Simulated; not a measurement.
Hf₅Si₆AsO₂₄ (cell charge +1, with a compensating background) (cell with a defect)

Input

```
crystal:
  lattice:
    - [0.0, 6.5820233956, 0.0]
    - [-6.5820233956, 0.0, 0.0]
    - [3.2910116978, -3.2910116978, 8.9492009019]
  atoms:
    - { symbol: As, position: [0.6666666667, 0.6666666667, 0.3333333333] }
    - { symbol: Hf, position: [0.3332442057, 0.3332442057, 0.6664884115] }
    - { symbol: Hf, position: [8.91276e-05, 8.91276e-05, 0.0001782552] }
    - { symbol: Hf, position: [0.5826903058, 0.0826903058, 0.1653806116] }
    - { symbol: Hf, position: [0.2506430275, 0.7506430275, 0.501286055] }
    - { symbol: Hf, position: [0.9166666667, 0.4166666667, 0.8333333333] }
    - { symbol: Si, position: [0.0829986354, 0.5829986354, 0.1659972707] }
    - { symbol: Si, position: [0.750334698, 0.250334698, 0.5006693959] }
    - { symbol: Si, position: [0.4166666667, 0.9166666667, 0.8333333333] }
    - { symbol: Si, position: [0.500365504, 0.500365504, 0.000731008] }
    - { symbol: Si, position: [0.1666666667, 0.1666666667, 0.3333333333] }
    - { symbol: Si, position: [0.8329678293, 0.8329678293, 0.6659356586] }
    - { symbol: O, position: [0.2546186795, 0.4395359569, 0.8790719139] }
    - { symbol: O, position: [0.9214974806, 0.1057592387, 0.2115184774] }
    - { symbol: O, position: [0.5868001498, 0.7729870108, 0.5459740215] }
    - { symbol: O, position: [0.0227593007, 0.3380290286, 0.0455186013] }
    - { symbol: O, position: [0.687574079, 0.0043112698, 0.375148158] }
    - { symbol: O, position: [0.3563547274, 0.6711400264, 0.7127094548] }
    - { symbol: O, position: [0.0227593007, 0.7074895727, 0.0455186013] }
    - { symbol: O, position: [0.687574079, 0.3708368882, 0.375148158] }
    - { symbol: O, position: [0.3563547274, 0.0415694284, 0.7127094548] }
    - { symbol: O, position: [0.2900209968, 0.1057592387, 0.2115184774] }
    - { symbol: O, position: [0.9591738717, 0.7729870108, 0.5459740215] }
    - { symbol: O, position: [0.6244532344, 0.4395359569, 0.8790719139] }
    - { symbol: O, position: [0.5603463226, 0.7465331835, 0.1206926452] }
    - { symbol: O, position: [0.2275740947, 0.4118358528, 0.4551481893] }
    - { symbol: O, position: [0.8937973764, 0.0787146538, 0.7875947528] }
    - { symbol: O, position: [0.3290220635, 0.6457592543, 0.2915185086] }
    - { symbol: O, position: [0.9953043047, 0.3105740327, 0.6211480653] }
    - { symbol: O, position: [0.662193307, 0.9769786059, 0.9539572119] }
    - { symbol: O, position: [0.9624964451, 0.6457592543, 0.2915185086] }
    - { symbol: O, position: [0.6258437606, 0.3105740327, 0.6211480653] }
    - { symbol: O, position: [0.2917639049, 0.9769786059, 0.9539572119] }
    - { symbol: O, position: [0.2275740947, 0.0433123365, 0.4551481893] }
    - { symbol: O, position: [0.8937973764, 0.708880099, 0.7875947528] }
    - { symbol: O, position: [0.5603463226, 0.3741594616, 0.1206926452] }
  host:
    lattice:
      - [-3.2910116978, 3.2910116978, 2.9830669673]
      - [3.2910116978, -3.2910116978, 2.9830669673]
      - [3.2910116978, 3.2910116978, -2.9830669673]
    atoms:
      - { symbol: Hf, position: [0.0, 0.0, 0.0] }
      - { symbol: Hf, position: [0.75, 0.25, 0.5] }
      - { symbol: Si, position: [0.25, 0.75, 0.5] }
      - { symbol: Si, position: [0.5, 0.5, 0.0] }
      - { symbol: O, position: [0.1333334021, 0.3181250508, 0.8152083512] }
      - { symbol: O, position: [0.0681250508, 0.7529166996, 0.6847916488] }
      - { symbol: O, position: [0.0681250508, 0.3833334021, 0.3152083512] }
      - { symbol: O, position: [0.5029166996, 0.3181250508, 0.1847916488] }
      - { symbol: O, position: [0.6818749492, 0.4970833004, 0.8152083512] }
      - { symbol: O, position: [0.6166665979, 0.9318749492, 0.6847916488] }
      - { symbol: O, position: [0.2470833004, 0.9318749492, 0.3152083512] }
      - { symbol: O, position: [0.6818749492, 0.8666665979, 0.1847916488] }
total_charge: 1
basis:
  ecutwfc: 420
  xc_grid: 2
kpoints:
  mp_grid: { grid: [2, 2, 2], shift: [0.0, 0.0, 0.0] }
hamiltonian:
  xc: pbesol
scf:
  occupations: { method: gaussian, width: 0.02 }
output:
  forces: true
  stress: false
  eigenvalues: true
  charged_corrections:
    defect_position: [0.66666667, 0.66666667, 0.33333333]
    epsilon: [[12.0171, 0.0, 0.0], [0.0, 12.0171, 0.0], [0.0, 0.0, 11.9651]]
  write_density: true
  write_potential: true
  elf: true
  volumetric_format: npy
relax:
  adjacent_minimum: "off"
  f_tol: 0.03
  max_steps: 40
```

Run with:

```sh
dft run input.yaml --threads 8 --pin off --max-ram 16384MiB --backend cpu --events-out ev --progress --plain --runs-dir out
```

The fields are those of the run's last geometry, not of the input's.

These are results of an electronic-structure code, DFT PBEsol, scalar-relativistic, plane waves, PAW, not measurements.

The density is the valence pseudo-density of a PAW calculation; it isn't the true density close to the nuclei.

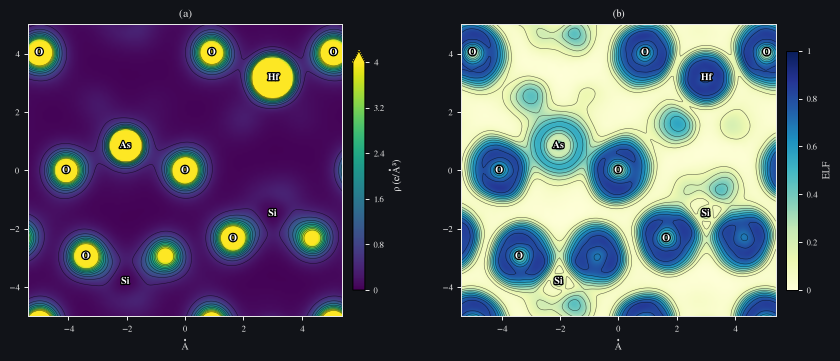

Figure 1. (a) valence electron density; (b) ELF on the (110) plane of the calculation cell.

**Interpret the plot.**

The section cuts through As, Hf, Si and O sites.
Atoms just off the plane (O, 0.4 Å away) can leave unmarked features too.
Si–O (1.63 Å): ρ at the midpoint is about 1.2 e/Å³; the ELF peaks at about 0.85 between the atoms, as expected for a shared but strongly polarised pair.
Hf–O (2.26 Å): the density is about 0.48 e/Å³ at the midpoint; the ELF peaks at about 0.85 in the valence shell of O, 0.6 Å from its nucleus, and drops to about 0.15 between the two atoms; no shared electron pair shows on this line.
Between the atoms the lowest density in this plane is 0.03 e/Å³.
The features right at Hf lie inside the PAW spheres, where the map follows smoothed inner orbitals and isn't to be read closely.

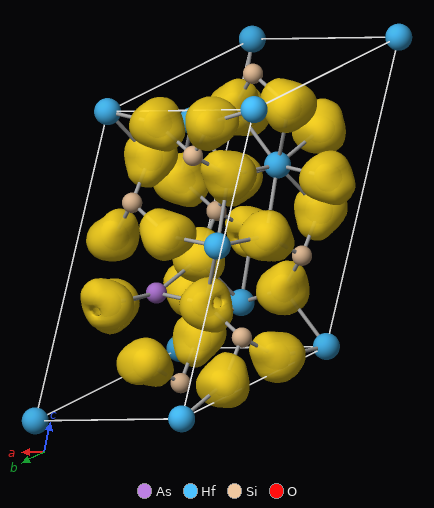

Figure 2. Isosurface of the electron localisation function at 0.75 (yellow), seen at an oblique angle. Core shells and regions of very low density are left out. Sticks mark near contacts.

**Identify the bonds, lone pairs and shells in this picture.**

The surface consists of 24 regions on O in which the atom's valence shell and bonds are merged, counted in one cell of 36 atoms. Any copies at cell faces, edges or corners count once.


Si–O (1.62 Å): the ELF peaks at about 0.85 between the atoms: a polar covalent bond. As–O (2.11 Å): the ELF peaks at about 0.80 in the valence shell of O, 0.6 Å from its nucleus, and drops to about 0.45 between the two atoms.

The PBEsol relaxation behind this (36 atoms in its input) took 13 s of wall time on 8 threads of AMD EPYC 9B14 (Zen 4), with a peak memory of 1.7 GiB. The machine was shared with other jobs. The program was a development build.
